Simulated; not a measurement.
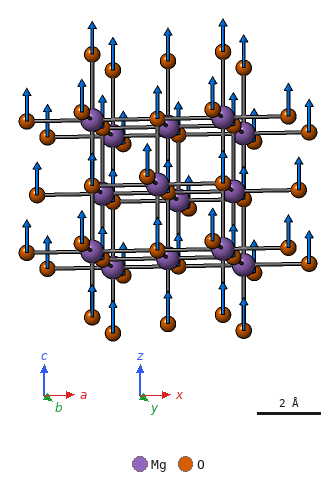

Energy scan for crystalline MgO (Fm-3m), in which the whole O sublattice is shifted rigidly, along Cartesian [0 0 1], all else fixed. The picture shows the reference cell. The blue arrows give the direction of positive displacement. A ball-and-stick model of the conventional cell (4 times the calculation's cell), seen along the b axis, with a slight tilt. Lengths and directions refer to the drawn axes.

Level of theory: DFT PBEsol, scalar-relativistic, plane waves, PAW. Settings: plane-wave cutoff 420 eV; k-point mesh 10 × 10 × 10; occupations gaussian; smearing width 0.05 eV; no spin polarisation. Energies (free energies at the smearing named) are counted from the cell as listed in its source, which wasn't relaxed.

Input file:
```yaml
crystal:
  lattice:
    - [0.0, 2.13515, 2.13515]
    - [2.13515, 0.0, 2.13515]
    - [2.13515, 2.13515, 0.0]
  atoms:
    - { symbol: Mg, position: [0.0, 0.0, 0.0] }
    - { symbol: O, position: [0.5, 0.5, 0.5] }
basis:
  ecutwfc: 420
kpoints:
  mp_grid: { grid: [10, 10, 10] }
hamiltonian:
  xc: pbesol
scf:
  occupations: { method: gaussian, width: 0.05 }
output:
  forces: true
  stress: true
  eigenvalues: true
  write_density: true
  write_potential: true
  elf: true
  volumetric_format: npy
```

Run as
```bash
dft run input.yaml --threads 1 --pin off --max-ram 2560MiB --backend cpu --events-out ev --progress --plain --runs-dir out
```

Question: Give the energy at each point (the displacement: −0.1000, −0.0750, −0.0500, −0.0250, 0.0000, 0.0125, 0.0250, 0.0375, 0.0500, 0.0625, 0.0750, 0.0875, 0.1000 Å).

Answer:
```tsv
displacement (Å)	ΔE (meV/cell)
−0.1000	22.7
−0.0750	12.5
−0.0500	5.5
−0.0250	1.4
0.0000	0.0
0.0125	0.3
0.0250	1.4
0.0375	3.1
0.0500	5.5
0.0625	8.7
0.0750	12.5
0.0875	17.2
0.1000	22.7
```

Points that are alike by symmetry were computed once.

Of the computed points the lowest is at the displacement 0.00 Å, 0.0 meV/cell. The end points stand at 22.7 meV/cell (−0.10 Å) and 22.7 meV/cell (0.10 Å). A fit over the points gives a curvature at zero of about 4.4 eV/Å² per cell. The well is symmetric. At the highest point the shortest interatomic distance is 2.04 Å, against 2.13 Å in the reference. The distortion takes the space group from Fm-3m to I4mm.

The computed profile (hollow markers are points alike by symmetry):

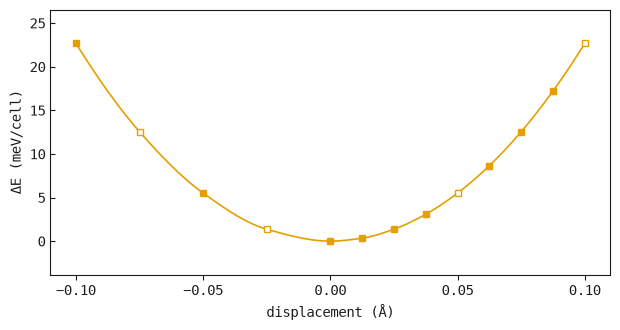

Time and hardware: 9 of the runs behind this (PBEsol single point; inputs of 2 atoms) needed 1.1 to 2.8 s of wall time each (median 2.6 s), on one thread of Arm Neoverse V1 or Arm Neoverse V2. The hosts were shared, so the times are rough. The program was a development build.
